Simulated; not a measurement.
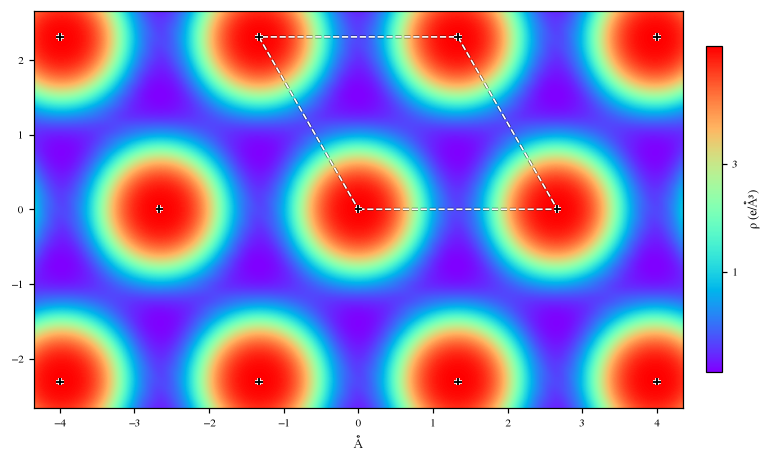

The valence electron density on a plane through atoms (crosses mark nuclei in the plane).

The calculation used DFT PBE, scalar-relativistic, plane waves, PAW.

Candidates:
A. Mo, a = 3.00 Å, b = 3.16 Å, c = 3.32 Å, α = 90.00°, β = 90.00°, γ = 90.00°. Space group Immm; changed on purpose from its base cell (strain +e along x and -e along y -0.0500, strain +e along z and -e/2 along x and y +0.0000); computed without spin polarisation; PAW files of the earlier set (soft_1).
B. Ir, a = 2.67 Å, b = 2.67 Å, c = 4.69 Å, α = 90.00°, β = 90.00°, γ = 120.00°. Space group P6₃/mmc; a cell that goes back to a database of computed crystals (as listed there, or changed since), not necessarily the ambient phase; computed pressure about 6 GPa in this cell; computed without spin polarisation; PAW files of the earlier set (soft_1).

**Which candidate gave the map?**

Candidate B: Ir on the (001) plane of the conventional cell, which holds Ir. Ir–Ir (2.67 Å): the density is about 0.49 e/Å³ at the midpoint.

Of two timed runs behind this (PBE single point), the shorter needed 12 s of wall time and the longer 26 s, on one thread of Arm Neoverse N1. The hosts were shared, so the times are rough. The program was a development build.
